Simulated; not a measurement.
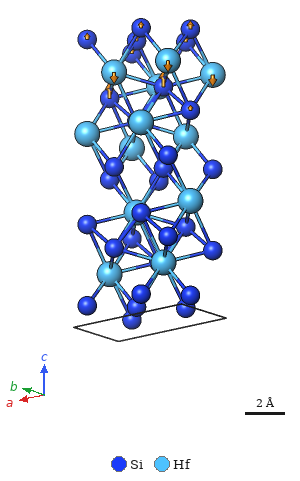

A constrained relaxation of a slab of composition Hf2Si5 (cut from the Cmcm phase). The starting structure is drawn; orange arrows show the displacements, 10 times their true length.

Style: ball-and-stick. Shown: the 2 × 1 repeat of the cell, outlined in the plane, without the vacuum, from a free direction.

Case: clean slab, lower half held. The slab is the (0 1 0) face of HfSi2. 6 atoms are held fixed.

Method: DFT PBEsol, scalar-relativistic, plane waves, PAW. Settings: plane-wave cutoff 420 eV; k-point mesh 8 × 8 × 1; occupations gaussian; smearing width 0.1 eV; no spin polarisation; dipole correction; atoms relaxed in a fixed cell; force threshold 0.03 eV/Å; at most 70 steps.

Atoms of which element are displaced furthest, and by how much?

Answer. Silicon: up to 0.093 Å, against 0.065 Å for hafnium.

What did the optimiser do to the structure, and how much energy did it gain?

Answer. Over 4 geometry steps the energy falls by 60.4 meV per cell of the calculation. Largest force component left free by the constraints: 0.87 eV/Å at the start, 0.0084 eV/Å at the end. A Si atom moves most: 0.093 Å along the normal (+c). Largest moves by element: Si 0.093 Å, Hf 0.065 Å. The cell stays as it was. Among the contacts that change: Hf–Si 2.768 → 2.845 Å, Hf–Si 2.931 → 3.008 Å, Hf–Si 2.931 → 2.858 Å, Hf–Hf 3.511 → 3.460 Å. Bond angles that change, for instance: Hf–Si–Hf 82.1° → 79.4°.

A run of the PBEsol relaxation behind this (14 atoms in its input) took 2.7 min (wall time) on 2 threads of Intel Xeon 6975P-C (Granite Rapids), with a peak memory of 1.1 GiB. Command: `dft run input.yaml --threads 2 --pin off --max-ram 5120MiB --backend cpu --events-out ev --progress --plain --runs-dir out`. The host was shared with other jobs. The program was a development build.
